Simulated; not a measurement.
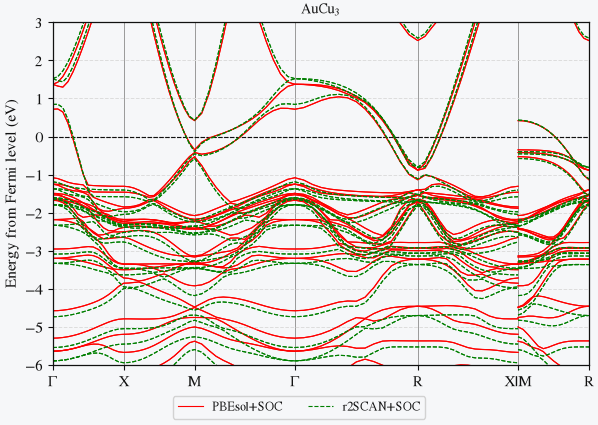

Band structures of AuCu3, space group Pm-3m (No. 221), 4 atoms in the cell (cubic a = 3.740 Å), by two methods on the same cell. Each is counted from its own Fermi level.

> How do the methods compare?

Both give a metal. Levels within 1 eV of the Fermi level in either run differ by 0.04 eV on average and by 0.13 eV at most (at Γ). Filled levels 1 to 5 eV under it lie 0.13 eV higher on average in PBEsol+SOC than in r2SCAN+SOC.

Settings. PBEsol+SOC: built-in PAW, spin-orbit coupling, no magnetisation, 5×5×5 k mesh, 420 eV cutoff, Fermi-Dirac smearing of 0.05 eV. r2SCAN+SOC: built-in PAW, spin-orbit coupling, no magnetisation, 5×5×5 k mesh, 500 eV cutoff, Fermi-Dirac smearing of 0.05 eV.

The cell is at −1 GPa in r2SCAN+SOC and −4 GPa in PBEsol+SOC. The PAW data sets were made with another functional. The k mesh is thin for a metal, so its Fermi level is uncertain.

Of two timed runs behind this (inputs of 4 atoms), the shorter took 23 s of wall time and the longer 2.6 min, on 1 to 2 threads of Intel Xeon 6975P-C (Granite Rapids) or Intel Xeon at 2.3 GHz. The hosts were shared with other jobs. The program was a development build.
